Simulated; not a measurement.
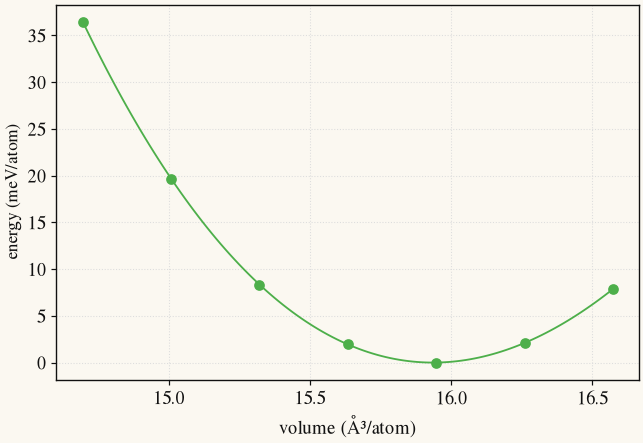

The plot gives the computed energy against volume for TiAl₃, space group I4/mmm (No. 139).

Structure:
```yaml
crystal:
  lattice:
    - [-1.91111, 1.91111, 4.28067]
    - [1.91111, -1.91111, 4.28067]
    - [1.91111, 1.91111, -4.28067]
  atoms:
    - { symbol: Ti, position: [0.00000, 0.00000, 0.00000] }
    - { symbol: Al, position: [0.25000, 0.75000, 0.50000] }
    - { symbol: Al, position: [0.75000, 0.25000, 0.50000] }
    - { symbol: Al, position: [0.50000, 0.50000, 0.00000] }
```

How it was computed, with an electronic-structure code: plane-wave DFT, no spin polarisation; energies at scaled volumes of the given cell, shape and fractions fixed, counted from the fit's minimum, third-order Birch-Murnaghan fit. Level: PBE.

- k mesh: 10×10×10
- occupations: Fermi–Dirac
- smearing width: 0.05 eV
- potentials: built-in PAW
- wave cutoff: 420 eV
- density cutoff: 1680 eV

Give the fitted equation-of-state parameters.

Answer. A third-order Birch–Murnaghan fit gives V0 = 15.94 Å³/atom, B0 = 106 GPa and B′ = 4.0.

Caveats: the atomic fractions, and in a volume scan the shape, are frozen while scaling, which makes layered, chain and framework solids too stiff.

Timing: the PBE equation of state behind this (4 atoms in its input) took 22 s on 2 threads of Arm Neoverse V2. The host was shared, so the time is rough. The program was a development build.
